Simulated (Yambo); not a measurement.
System: BaO$_{2}$, space group I4/mmm (No. 139), 3 atoms in the primitive cell; a = 3.802 Å, c = 6.779 Å (tetragonal axes). Starting point: LDA, PseudoDojo 0.4.1 SR LDA standard, no spin polarisation, no spin-orbit coupling, 4×4×4 k mesh, 1143 eV cutoff, fixed occupations (Yambo). Many-body step: HF with cutoff of exchange and Vxc 84 Ry.

In LDA the smallest gap over these k points is 2.00 eV, with direct gaps of 2.00 eV at Z, 3.32 eV at N and 4.39 eV at Γ.

What does HF give?

Over the k points that were corrected, the smallest gap goes from 2.00 eV in LDA (direct at Z) to 12.65 eV in HF (direct at Z), a change of +10.65 eV (+534 %). Counted from the valence top, the lowest empty level moves by +10.65 eV at Z, +11.76 eV at N and +10.96 eV at Γ; over the 13 points that were corrected the shifts run from +10.65 to +12.44 eV: a spread of 1.79 eV on a mean of 11.62 eV, so one scissor shift doesn't describe this level. Only two empty levels a point were corrected, so a higher one could drop under them. At (0.00, 0.00, 0.25) two empty levels change order: the one that is lowest in LDA moves by +13.43 eV. At X two empty levels change order: the one that is lowest in LDA moves by +13.32 eV. At (0.00, 0.25, 0.00) two empty levels change order: the one that is lowest in LDA moves by +12.39 eV. The top filled level also moves against the valence top, by +0.22 eV at P.

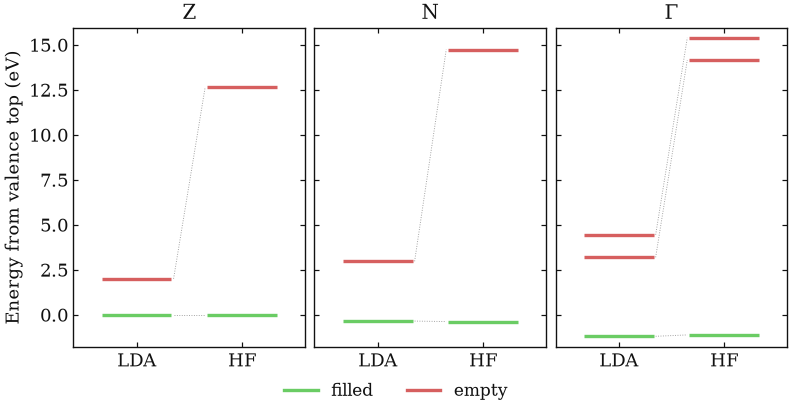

Levels at Z, N and Γ in LDA and in HF, each set counted from its own valence top. Only the states that were corrected are drawn, so degenerate partners can be missing. In reduced coordinates of the cell that was run, Z is (0.5, 0.5, −0.5) and N is (0, 0.5, 0).

| k point | LDA direct gap (eV) | HF direct gap (eV) |
| --- | --- | --- |
| Z | 2.00 | 12.65 |
| N | 3.32 | 15.11 |
| Γ | 4.39 | 15.27 |

Hartree-Fock has no screening and overstates gaps by far. The k mesh is coarse (spacing up to 0.58 Å⁻¹), so the values aren't converged. This release of the barium file is off. Spin-orbit coupling is left out, which matters for Ba.

The Yambo run behind this (3 atoms in its input) needed 7 s on one thread of AMD EPYC 9R45 (Zen 5). The host was shared with other jobs. The ground-state run before it isn't counted.
